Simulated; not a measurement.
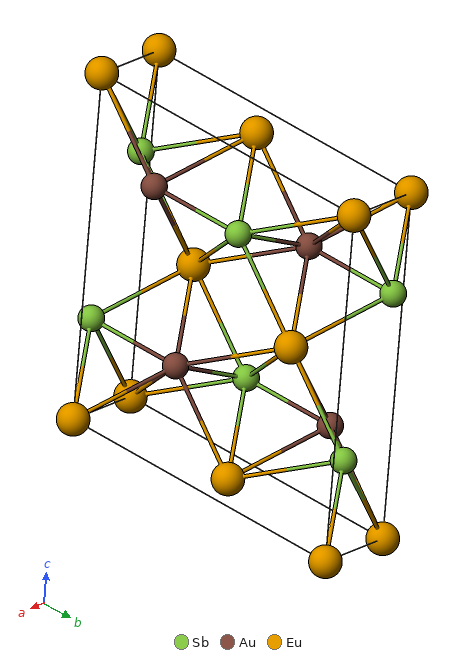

Crystal structure, ball-and-stick style, seen slightly off an axis. The parallelepiped is the cell (the run's own, in a reduced setting).

```xyz
12
Lattice="-2.3773 4.1176 0.0000 -7.0986 -4.0984 0.0000 4.7379 -0.0096 8.3507" Properties=species:S:1:pos:R:3 pbc="T T T"
Sb   -7.1045   -1.3566    2.0877
Sb   -2.3665   -1.3662    2.0877
Sb   -2.3717    1.3759    6.2630
Sb    2.3662    1.3662    6.2630
Au   -2.3619   -1.3635    6.2630
Au   -0.0013    2.7445    6.2630
Au   -4.7370   -2.7348    2.0877
Au   -2.3764    1.3732    2.0877
Eu   -0.0001    0.0000    0.0000
Eu   -4.7381    0.0096    0.0000
Eu   -0.0001    0.0000    4.1753
Eu   -4.7381    0.0096    4.1753
```

Setup: DFT, PAW plane waves, PBE; E_cut = 420 eV, k-points about 0.31 Å⁻¹ apart, Fermi-Dirac smearing of 0.055 eV, collinear spins.

Predict the magnetic state of this cell.

Answer. In the lowest state found: ferromagnetic (within this cell). Site moments: 4 Eu +6.8 μB. The net spin moment of the whole cell is 27.9 μB, including what lies between the atoms and on sites without an arrow.

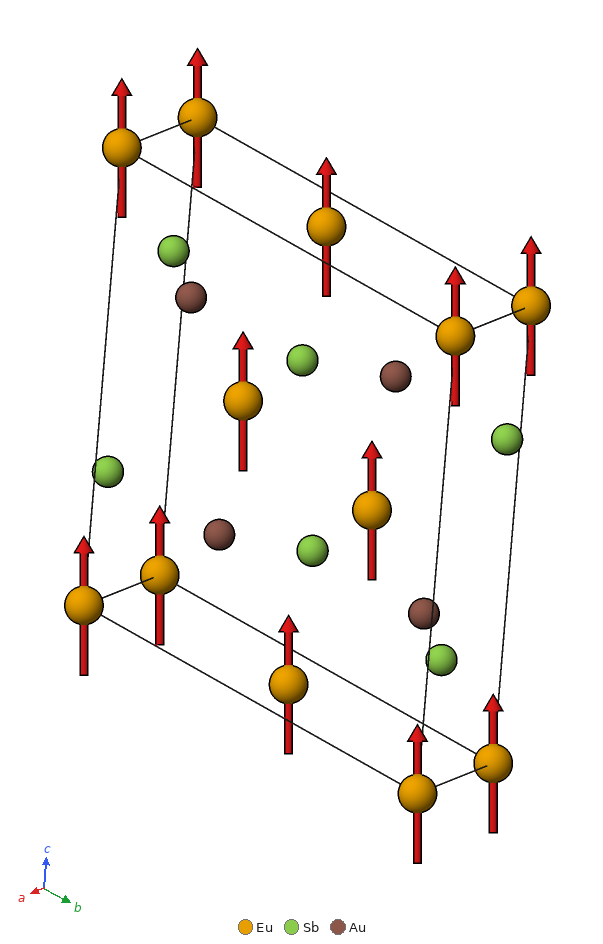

Arrows are the site magnetic moments above 0.25 μB; longer means larger, and red and blue are up and down (without spin-orbit coupling the axis itself is arbitrary).

The initial geometry was a structure as deposited in the Crystallography Open Database, scaled to 98.5 % of the listed volume. Atoms and cell were optimised with DFT, PAW plane waves, PBE.

Timing: the run behind this (12 atoms in its input) took 61 min on 2 threads of Arm Neoverse N1, with a peak memory of 2.5 GiB. Launch command: `dft run input.yaml --threads 2 --pin off --max-ram 4096MiB --backend cpu --events-out ev --progress --plain --runs-dir out`. The host was shared with other jobs. The program was a development build.
